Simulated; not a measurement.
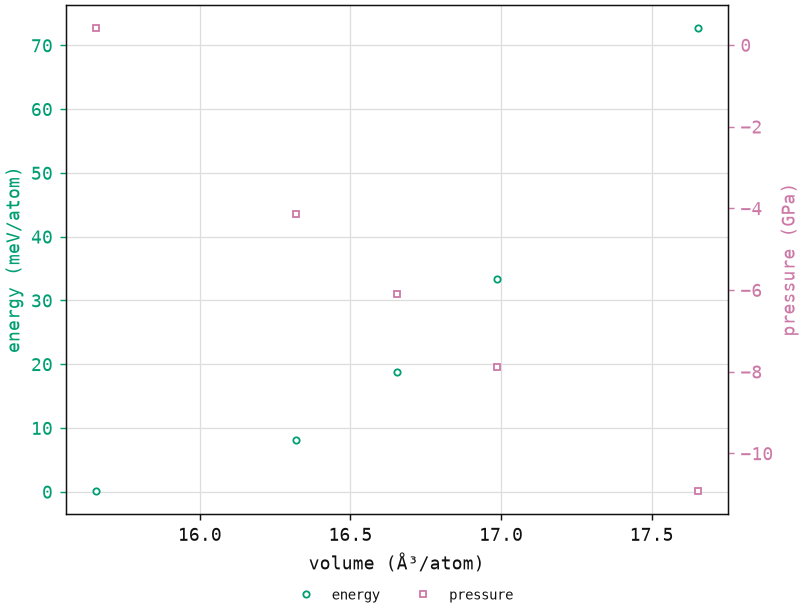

The figure shows the energy and pressure against volume for TiAl, space group P-6m2 (No. 187).

Starting cell:
```cif
data_structure
_symmetry_space_group_name_H-M 'P 1'
_symmetry_Int_Tables_number 1
_cell_length_a 2.8673
_cell_length_b 2.8673
_cell_length_c 4.6781
_cell_angle_alpha 90.000
_cell_angle_beta 90.000
_cell_angle_gamma 120.000
_cell_volume 33.31
loop_
_atom_site_label
_atom_site_type_symbol
_atom_site_fract_x
_atom_site_fract_y
_atom_site_fract_z
_atom_site_occupancy
Ti1 Ti 0.00000 0.00000 0.00000 1
Al1 Al 0.33333 0.66667 0.50000 1
```

Calculation: all-electron LAPW DFT, no spin polarisation; energies at scaled volumes of the given cell, shape and fractions fixed, counted from the fit's minimum, third-order Birch-Murnaghan fit. Level: LDA.

```
         setting                                   value
          k mesh                                 11×11×6
     occupations                             Fermi–Dirac
  smearing width                                 0.05 eV
      potentials  all electron LAPW, scalar relativistic
program settings               basis error eV/atom 0.001
```

The points at volume 15.99 Å³/atom and 17.32 Å³/atom are left out of the plot. What values does the calculation give there?

```csv
volume (Å³/atom),energy (meV/atom),pressure (GPa)
15.99,1.74,-1.98
17.32,51.52,-9.49
```

Note: the fit and the printed pressures may not fully agree, or the minimum may lie near the end of the range; the atomic fractions, and in a volume scan the shape, are frozen while scaling, which makes layered, chain and framework solids too stiff.

Timing: a run of the LDA equation of state behind this (2 atoms in its input) took 1.8 min on one thread of Intel Xeon at 2.7 GHz. The host was shared, so the time is rough. The program was a development build.
